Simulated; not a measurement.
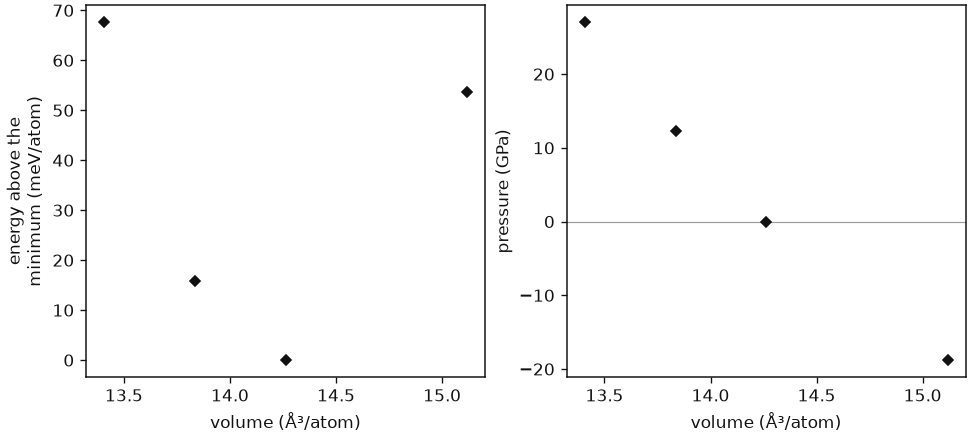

Plotted: energy above the minimum and pressure against volume for Ir, space group P6_3/mmc (No. 194).

Cell as given: a = 2.729 Å, b = 2.729 Å, c = 4.422 Å, α = 90.00°, β = 90.00°, γ = 120.00°; 2 atoms.

How it was computed, with an electronic-structure code: third-order Birch-Murnaghan fit to density functional energies at scaled volumes of the given relaxed cell, shape and atoms relaxed at each volume (as far as symmetry leaves them free); energies count from the fitted minimum; plane waves with PAW datasets, Γ-centred k mesh. Level: r2SCAN, no spin polarisation.

- wave cutoff: 500 eV
- k mesh: 18×18×10
- occupations: Gaussian
- smearing width: 0.1 eV

The point at volume 14.690 Å³/atom is left out of the plot. What does the calculation give there?

```
volume (Å³/atom)  energy above the minimum (meV/atom)  pressure (GPa)
          14.690                                 14.3          -10.27
```

Wall times with 2 atoms in the input, where recorded: r2SCAN fixed-volume relaxation (4 runs), 39 to 47 s each; r2SCAN cell relaxation, 55 s. They ran on one thread of Arm Neoverse V2. The times give a sense of scale, and aren't a controlled comparison. The hosts were shared, and the program was a development build.
